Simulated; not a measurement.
# Mo: one change and its effect

System: Mo (P6/mmm, 1 atom in the cell).
Method of run A: DFT r2SCAN, scalar-relativistic, plane waves, PAW, no spin polarisation.

The structure derives from a Materials Project entry. Text and figures count atoms from 1; the logs count them from 0 in places.

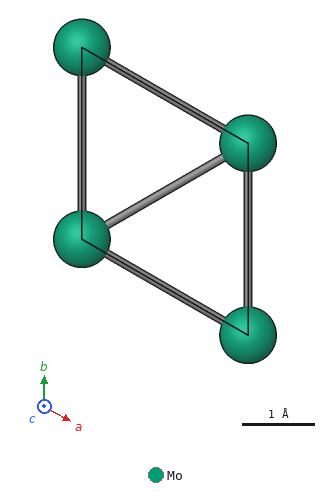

Fig. 1: The structure (ball-and-stick view of the cell of the calculation, along the c axis; atoms are numbered from 1 in the order of the input). An atom can appear more than once, as a periodic image.

## Input file, run A
```yaml
crystal:
  lattice:
    - [2.6944777412, 0.0, 0.0]
    - [-1.3472388706, 2.3334861739, 0.0]
    - [0.0, 0.0, 2.478525279]
  atoms:
    - { symbol: Mo, position: [0.0, 0.0, 0.5] }
basis:
  ecutwfc: 500
kpoints:
  mp_grid: { grid: [18, 18, 18] }
hamiltonian:
  xc: r2scan
scf:
  occupations: { method: gaussian, width: 0.15 }
output:
  forces: true
  stress: true
  eigenvalues: true
```

Command:
```bash
dft run input.yaml --threads 1 --pin off --max-ram 2560MiB --backend cpu --events-out ev --progress --plain --runs-dir out
```

Hardware: 1 thread of Intel Xeon @ 2.50GHz (Skylake/Cascade Lake), 189 GiB of memory available, shared host.

## Output, shortened to warnings, some set-up lines, iterations and results (run A)
```
Basis set: ecut = 500 eV, 393 PW (Γ), exchange–correlation on 80×80×80 points (64 copies of the dense FFT grid, shifted against one another)
Symmetry: 24 space group operations
k-points: 370 of 5832
Initial density: superposition of atomic densities (neutral atoms: chi_scale 0, normalization atom), corrected by the library's trained network
[...]
SCF iter   1: F=—  HF=-4966.623389 eV  |F-HF|=—  |Δ(HF+E_count)|=         —  Δρ=1.24e-2  dr2=1.39e-2  dr2_τ=1.54e-2  ethr=1.77e-3  ⟨swp⟩=5.0  Hψ=24722  notcnv=0
SCF iter   2: F=—  HF=-4966.625355 eV  |F-HF|=—  |Δ(HF+E_count)|=   1.97e-3  Δρ=6.68e-3  dr2=3.54e-3  dr2_τ=1.73e-4  ethr=9.91e-5  ⟨swp⟩=1.3  Hψ=7477  notcnv=0
SCF iter   3: F=—  HF=-4966.625284 eV  |F-HF|=—  |Δ(HF+E_count)|=   7.06e-5  Δρ=6.19e-4  dr2=3.12e-5  dr2_τ=2.50e-6  ethr=2.53e-5  ⟨swp⟩=2.9  Hψ=6660  notcnv=0
SCF iter   4: F=—  HF=-4966.625306 eV  |F-HF|=—  |Δ(HF+E_count)|=   2.17e-5  Δρ=1.93e-4  dr2=5.15e-6  dr2_τ=1.38e-6  ethr=2.23e-7  ⟨swp⟩=2.0  Hψ=6697  notcnv=0
SCF iter   5: F=—  HF=-4966.625304 eV  |F-HF|=—  |Δ(HF+E_count)|=   1.65e-6  Δρ=4.52e-5  dr2=1.80e-7  dr2_τ=3.47e-8  ethr=3.68e-8  ⟨swp⟩=2.6  Hψ=6195  notcnv=0
SCF iter   6: F=-4966.625304 eV  HF=-4966.625304 eV  |F-HF|=1.19e-8  |Δ(HF+E_count)|=   4.47e-8  Δρ=1.60e-5  dr2=1.54e-8  dr2_τ=2.62e-9  ethr=7.14e-10  ⟨swp⟩=4.9  Hψ=18017  …
SCF 1 converged in 6 iterations: F = -4966.625304 eV  dr2 = 1.54e-8
SCF converged after 6 iterations
Free energy (F): -4966.625304 eV
Harris-Foulkes:  -4966.625304 eV  (|F-HF|=1.19e-8)
Internal energy: -4966.615687 eV  (E = F + TS)
E sigma→0 (E₀):  -4966.620496 eV
Entropy (-TS):   -0.009618 eV (-9.618 meV/atom)
Fermi energy:    20.996691 eV
--- Per-component energies (eV) ---
  E_band       = -65.168170
  E_kinetic    = 443.677389
  E_local      = -815.353732  (includes V_loc(G=0)·N_el)
  E_nonlocal   = 144.758220
  E_hartree    = 273.840508
  E_xc         = -178.929857
  E_vxc        = -257.082919  (∫ρ·V_xc dr)
  E_paw        = -3218.236422  (= ΣΔE_a)
  E_vpaw       = -145.989736  (= ΣTr[D̂ρ^β])
  E_aug_tail   = 0.000003  (compensation charges beyond the density's cutoff)
  E_vtau       = 17.143577  (kinetic-family band-sum trace: ∫τ·v_τ [+ j·A + Jᵃ·Aᵃ] dr)
  E_ewald      = -1616.150591
  E_core_change = -0.221204  (= ΣΔE_core)
  E_smearing   = -0.009618  (= −TS)
  E_closure    = 0.000000  (closes the sum)
  Σ components = -4966.625304   (vs F -4966.625304, Δ=0.00e0)
--- Forces (eV/Å), atoms counted from 1 ---
  atom   1  Mo     0.00000000    -0.00000000     0.00000000
  max |Σ_I F_I| component: 1.31e-31 eV/Å
--- Stress (GPa, compression-positive) ---
       15.764067      -0.000000       0.000000
       -0.000000      15.764067       0.000000
        0.000000       0.000000      15.326644
  P = ⅓ Tr σ = 15.6183 GPa (156.183 kbar)
```

The input of run B differs as follows (lines with − go, lines with + come):
```diff
-    - [0.0, 0.0, 2.478525279]
+    - [0.0, 0.0, 2.5935084105]
```

How does run B compare with run A?

With the same functional and potentials, run B lies 17.2 meV per atom lower. The pressure goes from 15.62 to 4.49 GPa. The volume per atom goes from 15.58 to 16.31 Å³. The number of SCF iterations is the same. The plane waves at Γ go from 393 to 405.

## Output, shortened to warnings, some set-up lines, iterations and results (run B)
```
Basis set: ecut = 500 eV, 405 PW (Γ), exchange–correlation on 80×80×80 points (64 copies of the dense FFT grid, shifted against one another)
Symmetry: 24 space group operations
k-points: 370 of 5832
Initial density: superposition of atomic densities (neutral atoms: chi_scale 0, normalization atom), corrected by the library's trained network
[...]
SCF iter   1: F=—  HF=-4966.638779 eV  |F-HF|=—  |Δ(HF+E_count)|=         —  Δρ=1.25e-2  dr2=1.21e-2  dr2_τ=1.63e-2  ethr=1.77e-3  ⟨swp⟩=5.0  Hψ=24689  notcnv=0
SCF iter   2: F=—  HF=-4966.641982 eV  |F-HF|=—  |Δ(HF+E_count)|=   3.20e-3  Δρ=7.12e-3  dr2=3.34e-3  dr2_τ=1.83e-4  ethr=8.63e-5  ⟨swp⟩=1.4  Hψ=7754  notcnv=0
SCF iter   3: F=—  HF=-4966.642482 eV  |F-HF|=—  |Δ(HF+E_count)|=   5.00e-4  Δρ=6.90e-4  dr2=4.63e-5  dr2_τ=6.81e-6  ethr=2.39e-5  ⟨swp⟩=2.8  Hψ=6572  notcnv=0
SCF iter   4: F=—  HF=-4966.642501 eV  |F-HF|=—  |Δ(HF+E_count)|=   1.85e-5  Δρ=1.71e-4  dr2=3.95e-6  dr2_τ=1.02e-6  ethr=3.31e-7  ⟨swp⟩=2.0  Hψ=6491  notcnv=0
SCF iter   5: F=—  HF=-4966.642500 eV  |F-HF|=—  |Δ(HF+E_count)|=   9.46e-7  Δρ=4.23e-5  dr2=1.68e-7  dr2_τ=2.55e-8  ethr=2.82e-8  ⟨swp⟩=3.0  Hψ=6458  notcnv=0
SCF iter   6: F=-4966.642500 eV  HF=-4966.642500 eV  |F-HF|=7.94e-9  |Δ(HF+E_count)|=   4.15e-8  Δρ=1.16e-5  dr2=8.11e-9  dr2_τ=1.70e-9  ethr=7.14e-10  ⟨swp⟩=5.0  Hψ=17749  …
SCF 1 converged in 6 iterations: F = -4966.642500 eV  dr2 = 8.11e-9
SCF converged after 6 iterations
Free energy (F): -4966.642500 eV
Harris-Foulkes:  -4966.642500 eV  (|F-HF|=7.94e-9)
Internal energy: -4966.634322 eV  (E = F + TS)
E sigma→0 (E₀):  -4966.638411 eV
Entropy (-TS):   -0.008178 eV (-8.178 meV/atom)
Fermi energy:    20.080019 eV
--- Per-component energies (eV) ---
  E_band       = -79.416217
  E_kinetic    = 441.760532
  E_local      = -849.093072  (includes V_loc(G=0)·N_el)
  E_nonlocal   = 144.340660
  E_hartree    = 284.116484
  E_xc         = -178.310520
  E_vxc        = -256.127290  (∫ρ·V_xc dr)
  E_paw        = -3217.965273  (= ΣΔE_a)
  E_vpaw       = -145.602353  (= ΣTr[D̂ρ^β])
  E_aug_tail   = 0.000004  (compensation charges beyond the density's cutoff)
  E_vtau       = 17.073869  (kinetic-family band-sum trace: ∫τ·v_τ [+ j·A + Jᵃ·Aᵃ] dr)
  E_ewald      = -1591.261933
  E_core_change = -0.221204  (= ΣΔE_core)
  E_smearing   = -0.008178  (= −TS)
  E_closure    = 0.000000  (closes the sum)
  Σ components = -4966.642500   (vs F -4966.642500, Δ=0.00e0)
--- Forces (eV/Å), atoms counted from 1 ---
  atom   1  Mo     0.00000000     0.00000000     0.00000000
  max |Σ_I F_I| component: 1.03e-29 eV/Å
--- Stress (GPa, compression-positive) ---
       10.285113       0.000000       0.000000
        0.000000      10.285113       0.000000
        0.000000       0.000000      -7.093623
  P = ⅓ Tr σ = 4.4922 GPa (44.922 kbar)
```

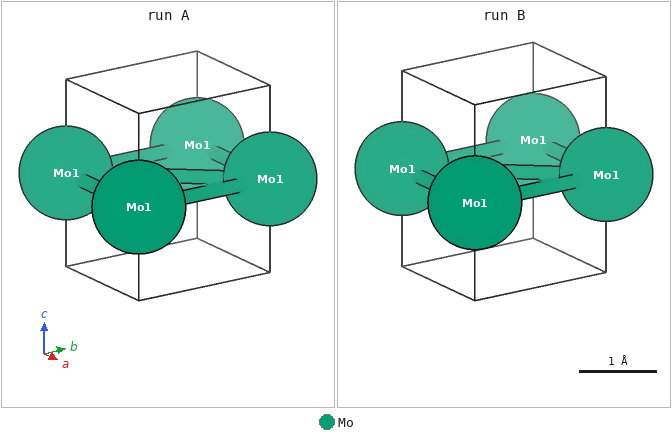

Fig. 2: The two input geometries at one scale (ball-and-stick view of the cell of the calculation, seen slightly off an axis). The atoms keep their places relative to the cell (all moves are under 0.005 Å). Cell: a = b stay at 2.694 Å, c 2.479 → 2.594 Å (+4.6 %). Volume +4.6 %. Among the contacts that change: Mo1–Mo1 2.479 → 2.594 Å.

## The two runs side by side

| quantity | run A | run B |
| --- | --- | --- |
| outcome | converged | converged |
| free energy per atom (eV) | −4966.6253 | −4966.6425 |
| energy per atom, smearing taken to zero (eV) | −4966.6205 | −4966.6384 |
| gap on the mesh (eV) | 0.00 | 0.00 |
| pressure (GPa) | 15.62 | 4.49 |
| volume per atom (Å³) | 15.58 | 16.31 |
| largest force (eV/Å) | 0.000 | 0.000 |
| SCF iterations | 6 | 6 |
| irreducible k-points | 370 | 370 |
| plane waves at Γ | 393 | 405 |
| wall time (shared host) | 14 s | 13 s |

For run A: The cell is under a pressure of 15.6 GPa at this level, so it is not at its volume of zero pressure.
